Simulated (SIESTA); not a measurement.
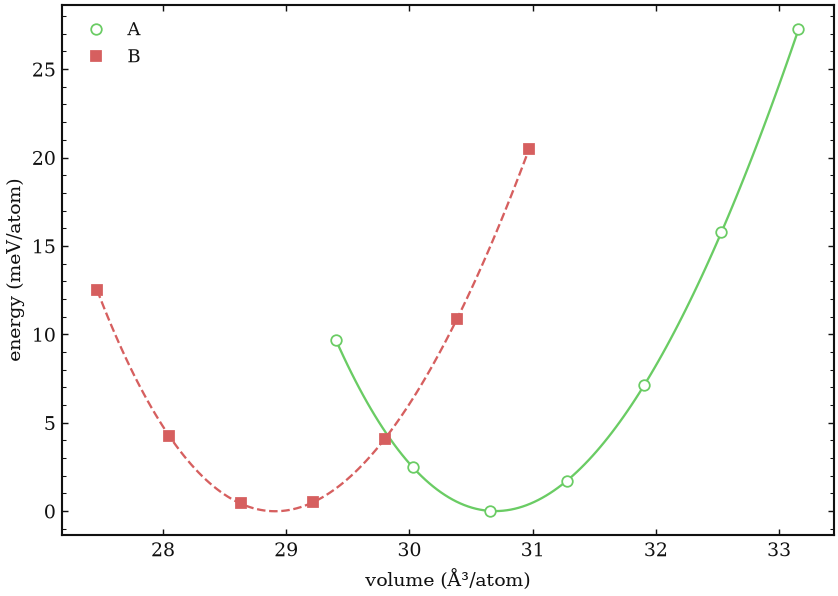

The figure compares two calculations of the energy against volume, each curve from its own zero. The first is for SnTe, space group Fm-3m (No. 225).

The cell holds 2 atoms.

How it was computed, with SIESTA 5.4.2: DFT in numerical atomic orbitals with pseudopotentials, no spin polarisation; energies at scaled volumes of the given cell, shape and fractions fixed, counted from the fit's minimum, third-order Birch-Murnaghan fit. Level: LDA.

```json
{"setting": "k mesh", "value": "7×7×7"}
{"setting": "occupations", "value": "Fermi–Dirac"}
{"setting": "smearing width", "value": "0.05 eV"}
{"setting": "potentials", "value": "PseudoDojo 0.4 standard, converted to PSML, two zetas on semicore shells"}
{"setting": "program settings", "value": "basis DZP, mesh cutoff 500 Ry"}
```

In the second, Sn is replaced by In on all its sites, which gives InTe in the same structure. The second calculation uses k mesh 8×8×8.

### Which of A and B is the second calculation, and what did the change do?

B. The equilibrium volume falls from 30.70 to 28.91 Å³/atom (−5.8 %) and the bulk modulus falls from 52.0 to 50.6 GPa (−2.7 %).

For both, limits of the calculation: mulliken charges of long orbitals.

V0 and the bulk modulus come from third-order Birch–Murnaghan fits.

Of two timed runs behind this (LDA equation of state; inputs of 2 atoms), the shorter took 4.7 min of wall time and the longer 9 min, on one thread of Arm Neoverse N1 or Intel Xeon Platinum 8375C (Ice Lake). The hosts were shared with other jobs, which can slow a run.
